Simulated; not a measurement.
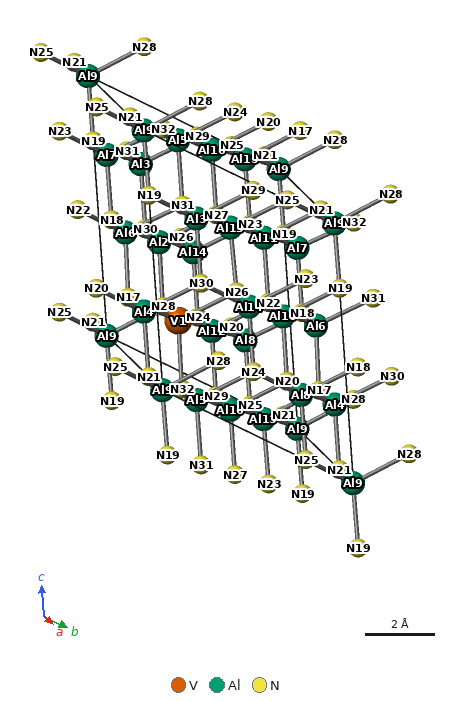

Fig. 1: The structure as given in the input (ball-and-stick view of the cell of the calculation, seen slightly off an axis; bonded neighbours outside the cell are drawn too; atoms are numbered from 1 in the order of the input). An atom can appear more than once, as a periodic image.

## Al15VN16: one change and its effect

System: Al15VN16 (defect cell, 32 atoms in the cell, total charge −1).
Method of run A: DFT PBE, scalar-relativistic, plane waves, PAW, spin-polarised.

The structure derives from a Materials Project entry. Text and figures count atoms from 1; the logs count them from 0 in places.

**Input file, run A**
```yaml
crystal:
  lattice:
    - [-4.4031742015, 4.4031742015, -4.4031742015]
    - [4.4031742015, -4.4031742015, -4.4031742015]
    - [-4.4031742015, -4.4031742015, 4.4031742015]
  atoms:
    - { symbol: V, position: [0.5025339348, 0.251075778, 0.2532098596], spin: 2.0 }
    - { symbol: Al, position: [0.2488522227, 0.2491875075, 0.5014319208] }
    - { symbol: Al, position: [-0.0001881551, 0.2492213445, 0.7499826502] }
    - { symbol: Al, position: [0.7512762165, -0.0018855829, 0.2498288479] }
    - { symbol: Al, position: [0.7511306562, 0.2491147188, -0.0010804508] }
    - { symbol: Al, position: [0.4997628095, -0.0017205677, 0.5013080624] }
    - { symbol: Al, position: [0.2484117699, -0.0021775591, 0.7476463686] }
    - { symbol: Al, position: [-0.0001614082, 0.7491814068, 0.250027493] }
    - { symbol: Al, position: [0.9976616277, 0.9978825382, 0.9986321384] }
    - { symbol: Al, position: [0.750779533, 0.7516553396, 0.5009420744] }
    - { symbol: Al, position: [0.4998243613, 0.74928908, 0.7500179011] }
    - { symbol: Al, position: [0.2488042446, 0.5005578616, 0.2499238094] }
    - { symbol: Al, position: [0.2485324327, 0.7468418207, -0.001390646] }
    - { symbol: Al, position: [0.0021178545, 0.5001224149, 0.5009354531] }
    - { symbol: Al, position: [0.7508490277, 0.5002449638, 0.752532542] }
    - { symbol: Al, position: [0.4997567466, 0.5004584374, -0.0010115737] }
    - { symbol: "N", position: [0.4988789272, -0.010778892, 0.2486027104] }
    - { symbol: "N", position: [0.2492919483, -0.0012613975, 0.4988348266] }
    - { symbol: "N", position: [0.0005022926, 0.0003819572, 0.7506178362] }
    - { symbol: "N", position: [0.7503223529, 0.748449396, 0.2499629651] }
    - { symbol: "N", position: [0.7487692101, -0.0012596743, -0.0005434811] }
    - { symbol: "N", position: [0.4997971999, 0.7485190223, 0.5004530325] }
    - { symbol: "N", position: [0.2509258327, 0.7498865967, 0.7506227175] }
    - { symbol: "N", position: [-0.0009368012, 0.4996307491, 0.2499568254] }
    - { symbol: "N", position: [0.000579889, 0.7499099129, 0.0012322269] }
    - { symbol: "N", position: [0.7572728756, 0.5074606879, 0.509746969] }
    - { symbol: "N", position: [0.4998105194, 0.4997376619, 0.7493077136] }
    - { symbol: "N", position: [0.2411997694, 0.2457154851, 0.2515138728] }
    - { symbol: "N", position: [0.2492862695, 0.4979494051, -0.0005689935] }
    - { symbol: "N", position: [-0.0008886344, 0.2491635641, 0.5004234299] }
    - { symbol: "N", position: [0.7503420999, 0.2492429335, 0.7492997897] }
    - { symbol: "N", position: [0.4980368084, 0.2449717322, -0.0127366477] }
  host:
    lattice:
      - [0.0, 2.2015871008, 2.2015871008]
      - [2.2015871008, 0.0, 2.2015871008]
      - [2.2015871008, 2.2015871008, 0.0]
    atoms:
      - { symbol: Al, position: [0.0, 0.0, 0.0] }
      - { symbol: "N", position: [0.75, 0.75, 0.75] }
total_charge: -1
basis:
  ecutwfc: 420
  xc_grid: 2
kpoints:
  mp_grid: { grid: [2, 2, 2], shift: [0.5, 0.5, 0.5] }
hamiltonian:
  xc: pbe
scf:
  occupations: { method: gaussian, width: 0.01 }
output:
  forces: true
  stress: false
  eigenvalues: true
  populations: true
  charged_corrections:
    defect_position: [0.5, 0.25, 0.25]
    epsilon: [[8.6591, 0.0, 0.0], [0.0, 8.6591, 0.0], [0.0, 0.0, 8.6591]]
  write_density: true
  write_potential: true
  elf: true
  volumetric_format: npy
magnetization:
  spin_polarized: true
relax:
  adjacent_minimum: "off"
  f_tol: 0.025
  max_steps: 45
```

Command:
```bash
dft run input.yaml --threads 4 --pin off --max-ram 10240MiB --backend cpu --events-out ev --progress --plain --runs-dir out
```

Hardware: 4 threads of Arm Neoverse V1, 24 GiB of memory available, shared host.

**Output, shortened to warnings, some set-up lines, iterations and results (run A)**
```
Basis set: ecut = 420 eV, 6699 PW (Γ), exchange–correlation on 108×108×108 points (8 copies of the dense FFT grid, shifted against one another)
Symmetry: 1 space group operations
k-points: 4 of 8 (time reversal used)
Initial density: superposition of atomic densities (chi_scale 0.1, normalization cell, long waves kept (reshape's long-wave potential 0.14 eV rms))
[...]
SCF iter   1: F=—  HF=-17166.762653 eV  |F-HF|=—  |Δ(HF+E_count)|=         —  Δρ=6.69e-2 (↑6.69e-2 ↓6.07e-2)  dr2=6.94e1  dr2_m=5.50e-1  M=3.000 μB ∫|m|=3.010 μB  β_m=0.30  …
SCF iter   2: F=—  HF=-17154.869516 eV  |F-HF|=—  |Δ(HF+E_count)|=         —  Δρ=3.86e-2 (↑3.86e-2 ↓3.46e-2)  dr2=2.50e1  dr2_m=2.08e-1  M=3.000 μB ∫|m|=3.044 μB  β_m=0.30  …
SCF iter   3: F=—  HF=-17151.412342 eV  |F-HF|=—  |Δ(HF+E_count)|=    3.46e0  Δρ=2.55e-2 (↑2.55e-2 ↓2.34e-2)  dr2=1.12e1  dr2_m=8.32e-2  M=3.000 μB ∫|m|=3.071 μB  β_m=0.55  …
SCF iter   4: F=—  HF=-17149.249257 eV  |F-HF|=—  |Δ(HF+E_count)|=    2.16e0  Δρ=8.44e-3 (↑8.44e-3 ↓8.37e-3)  dr2=1.26e0  dr2_m=8.46e-3  M=3.000 μB ∫|m|=3.138 μB  β_m=0.73  …
SCF iter   5: F=—  HF=-17149.046380 eV  |F-HF|=—  |Δ(HF+E_count)|=   2.03e-1  Δρ=2.96e-3 (↑2.96e-3 ↓1.58e-3)  dr2=8.13e-2  dr2_m=5.74e-3  M=3.000 μB ∫|m|=3.179 μB  β_m=0.86  …
[... 89 lines ...]
SCF iter   3: F=—  HF=-17149.250355 eV  |F-HF|=—  |Δ(HF+E_count)|=   1.40e-6  Δρ=2.41e-5 (↑2.41e-5 ↓4.93e-6)  dr2=1.99e-6  dr2_m=4.57e-7  M=3.000 μB ∫|m|=3.171 μB  β_m=0.82  …
SCF iter   4: F=—  HF=-17149.250356 eV  |F-HF|=—  |Δ(HF+E_count)|=   1.78e-6  Δρ=1.05e-5 (↑1.05e-5 ↓3.50e-6)  dr2=4.23e-7  dr2_m=8.08e-8  M=3.000 μB ∫|m|=3.171 μB  β_m=0.91  …
SCF iter   5: F=-17149.250357 eV  HF=-17149.250357 eV  |F-HF|=4.70e-8  |Δ(HF+E_count)|=   2.77e-7  Δρ=3.25e-6 (↑3.25e-6 ↓2.14e-6)  dr2=7.18e-8  dr2_m=5.02e-9  M=3.000 μB …
SCF 10 converged in 5 iterations: F = -17149.250357 eV  dr2 = 7.18e-8
relax step  10: F+E_penalty+E_count = -17149.25035671 eV  Δ(F+E_penalty+E_count) = -4.931e-6 eV  max|allowed force component| = 2.320e-3 eV/Å  Δτ_max = 0.0005 Å  (5 SCF …
SCF converged after 5 iterations
Magnetization: 3.0000 μB (71.0000 up, 68.0000 down)
Absolute magnetization: 3.1729 μB (∫|ρ↑−ρ↓|, with the PAW one-centre terms)
Spin contamination: 0.0186 ħ² per cell (⟨S²⟩ above its minimum at these occupations)
Per-site moments (μB) at R_I (Å): [(1.6802840267052286, 0.8276445737914511), (0.0034627271839840507, 0.7751128566673908), (0.001740415684276903, 0.7804234213356958), (0.005584694514302351, 0.7756717881348786), (0.005683846319430534, 0.7737051971039337), (0.0033430875196981276, 0.7741499482364658), …
Free energy (F): -17149.250357 eV
Harris-Foulkes:  -17149.250357 eV  (|F-HF|=4.70e-8)
Internal energy: -17149.249329 eV  (E = F + TS)
E sigma→0 (E₀):  -17149.249843 eV
Entropy (-TS):   -0.001028 eV (-0.032 meV/atom)
Fermi energy:    10.567267 eV
--- Per-component energies (eV) ---
  E_band       = 14.622348
  E_kinetic    = 2865.676154
  E_local      = -5340.461426  (includes V_loc(G=0)·N_el)
  E_nonlocal   = 837.631379
  E_hartree    = 2045.308230
  E_xc         = -1724.053920
  E_vxc        = -1868.870706  (∫ρ·V_xc dr)
  E_paw        = -10170.570044  (= ΣΔE_a)
  E_vpaw       = -569.971099  (= ΣTr[D̂ρ^β])
  E_aug_tail   = 0.001819  (compensation charges beyond the density's cutoff)
  E_ewald      = -5662.781520
  E_smearing   = -0.001028  (= −TS)
  E_closure    = 0.000000  (closes the sum)
  E_deformation_potential = -17.165682  (in the stress; not in F)
  Σ components = -17149.250357   (vs F -17149.250357, Δ=0.00e0)
--- Forces (eV/Å), atoms counted from 1 ---
[...]
```

Run B used a changed input.

**The two runs side by side**

| quantity | run A | run B |
| --- | --- | --- |
| outcome | converged | converged |
| free energy per atom (eV) | −535.9141 | −536.5428 |
| gap on the mesh (eV) | 0.00 | 0.09 |
| net moment of the cell (μB) | 3.00 | 1.00 |
| absolute moment of the cell (μB) | 3.17 | 1.18 |
| largest force (eV/Å) | 0.003 | 0.006 |
| SCF iterations | 79 | 74 |
| irreducible k-points | 4 | 4 |
| wall time (shared host) | 2.7 min | 2.4 min |

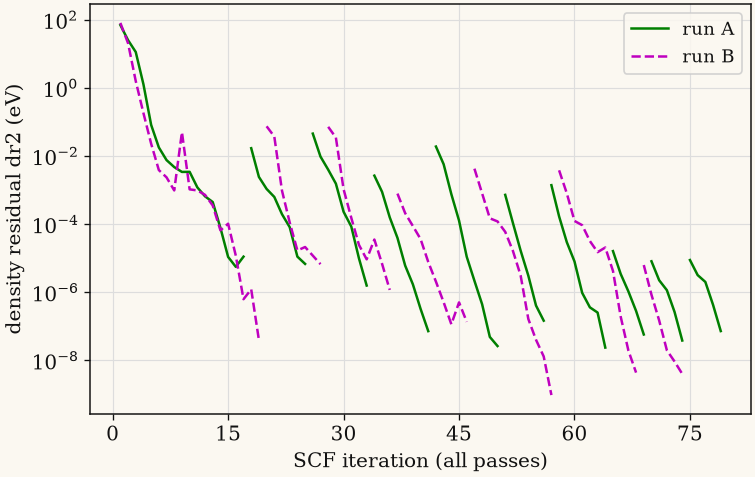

Fig. 2: Convergence of the two runs: density residual dr2 against the SCF iteration. A break in a curve parts two SCF passes. Run A takes 79 iterations in all, and run B takes 74.

What was changed in the input?

The change (lines with − go, lines with + come):
```diff
-total_charge: -1
+total_charge: 1
```

The total energies belong to different systems, so their difference says nothing on which is more stable or more accurate. A gap of 0.09 eV opens on the mesh, where run A has none. The net moment of the cell goes from 3.00 to 1.00 μB. A charged cell is computed with a uniform neutralising background, so its energy and pressure depend on the cell and aren't those of a real crystal. The SCF takes 74 iterations over all geometry steps against 79.

**Output, shortened to warnings, some set-up lines, iterations and results (run B)**
```
Basis set: ecut = 420 eV, 6699 PW (Γ), exchange–correlation on 108×108×108 points (8 copies of the dense FFT grid, shifted against one another)
Symmetry: 1 space group operations
k-points: 4 of 8 (time reversal used)
Initial density: superposition of atomic densities (chi_scale 0.1, normalization cell, long waves kept (reshape's long-wave potential 0.14 eV rms))
[...]
SCF iter   1: F=—  HF=-17192.005591 eV  |F-HF|=—  |Δ(HF+E_count)|=         —  Δρ=7.11e-2 (↑6.72e-2 ↓7.11e-2)  dr2=8.03e1  dr2_m=1.84e-1  M=1.000 μB ∫|m|=1.852 μB  β_m=0.30  …
SCF iter   2: F=—  HF=-17174.030415 eV  |F-HF|=—  |Δ(HF+E_count)|=    1.80e1  Δρ=3.55e-2 (↑3.22e-2 ↓3.55e-2)  dr2=2.03e1  dr2_m=1.11e-1  M=1.000 μB ∫|m|=1.800 μB  β_m=0.43  …
SCF iter   3: F=—  HF=-17169.086556 eV  |F-HF|=—  |Δ(HF+E_count)|=    4.94e0  Δρ=1.44e-2 (↑1.44e-2 ↓1.41e-2)  dr2=1.57e0  dr2_m=6.42e-2  M=1.000 μB ∫|m|=1.599 μB  β_m=0.64  …
SCF iter   4: F=—  HF=-17168.942864 eV  |F-HF|=—  |Δ(HF+E_count)|=   1.44e-1  Δρ=4.83e-3 (↑3.41e-3 ↓4.83e-3)  dr2=1.80e-1  dr2_m=5.09e-3  M=1.000 μB ∫|m|=1.425 μB  β_m=0.61  …
SCF iter   5: F=—  HF=-17168.949276 eV  |F-HF|=—  |Δ(HF+E_count)|=         —  Δρ=2.78e-3 (↑2.78e-3 ↓1.07e-3)  dr2=2.28e-2  dr2_m=9.06e-3  M=1.000 μB ∫|m|=1.282 μB  β_m=0.61  …
[... 78 lines ...]
SCF iter   4: F=—  HF=-17169.369482 eV  |F-HF|=—  |Δ(HF+E_count)|=   7.09e-9  Δρ=1.74e-6 (↑1.74e-6 ↓1.18e-6)  dr2=1.96e-8  dr2_m=2.12e-9  M=1.000 μB ∫|m|=1.176 μB  β_m=0.74  …
SCF iter   5: F=-17169.369482 eV  HF=-17169.369482 eV  |F-HF|=4.51e-9  |Δ(HF+E_count)|=   3.06e-9  Δρ=2.09e-6 (↑2.09e-6 ↓4.74e-7)  dr2=9.17e-9  dr2_m=3.36e-9  M=1.000 μB …
SCF iter   6: F=-17169.369482 eV  HF=-17169.369482 eV  |F-HF|=1.56e-9  |Δ(HF+E_count)|=  2.40e-10  Δρ=1.60e-6 (↑1.60e-6 ↓2.26e-7)  dr2=3.96e-9  dr2_m=2.00e-9  M=1.000 μB …
SCF 7 converged in 6 iterations: F = -17169.369482 eV  dr2 = 3.96e-9
relax step   7: F+E_penalty+E_count = -17169.36948205 eV  Δ(F+E_penalty+E_count) = -1.211e-5 eV  max|allowed force component| = 4.522e-3 eV/Å  Δτ_max = 0.0006 Å  (6 SCF …
SCF converged after 6 iterations
Magnetization: 1.0000 μB (69.0000 up, 68.0000 down)
Absolute magnetization: 1.1776 μB (∫|ρ↑−ρ↓|, with the PAW one-centre terms)
Spin contamination: 0.0072 ħ² per cell (⟨S²⟩ above its minimum at these occupations)
Per-site moments (μB) at R_I (Å): [(0.7270481482639535, 0.7824602210411985), (0.0018398752155960479, 0.7816531000715852), (0.00010486522856362097, 0.7862921799146712), (0.0018428522826818498, 0.7816580759531034), (0.001839386063624033, 0.7816507308105602), (-0.00010355527670388949, …
Free energy (F): -17169.369482 eV
Harris-Foulkes:  -17169.369482 eV  (|F-HF|=1.56e-9)
Internal energy: -17169.369482 eV  (E = F + TS)
E sigma→0 (E₀):  -17169.369482 eV
Fermi energy:    9.417288 eV
--- Per-component energies (eV) ---
  E_band       = -23.607974
  E_kinetic    = 2829.093552
  E_local      = -5465.766258  (includes V_loc(G=0)·N_el)
  E_nonlocal   = 826.569264
  E_hartree    = 2095.061511
  E_xc         = -1703.878986
  E_vxc        = -1842.631434  (∫ρ·V_xc dr)
  E_paw        = -10163.474697  (= ΣΔE_a)
  E_vpaw       = -560.999034  (= ΣTr[D̂ρ^β])
  E_aug_tail   = 0.001792  (compensation charges beyond the density's cutoff)
  E_ewald      = -5586.975660
  E_smearing   = -0.000000  (= −TS)
  E_closure    = -0.000000  (closes the sum)
  E_deformation_potential = 17.165682  (in the stress; not in F)
  Σ components = -17169.369482   (vs F -17169.369482, Δ=0.00e0)
--- Forces (eV/Å), atoms counted from 1 ---
  atom   1  V      0.00405329    -0.00063656     0.00452223
[...]
```

For both runs: The cell is charged and computed with a neutralising background, so its energy and pressure depend on the cell and aren't those of a real crystal. The k-point mesh is coarse for a cell of this size, so the results may not be converged. For run B: So coarse a mesh can miss the band edges, so the true gap of this method can be much smaller, or zero. Semilocal DFT without U tends to delocalise the d electrons of such compounds and to underestimate the gap.
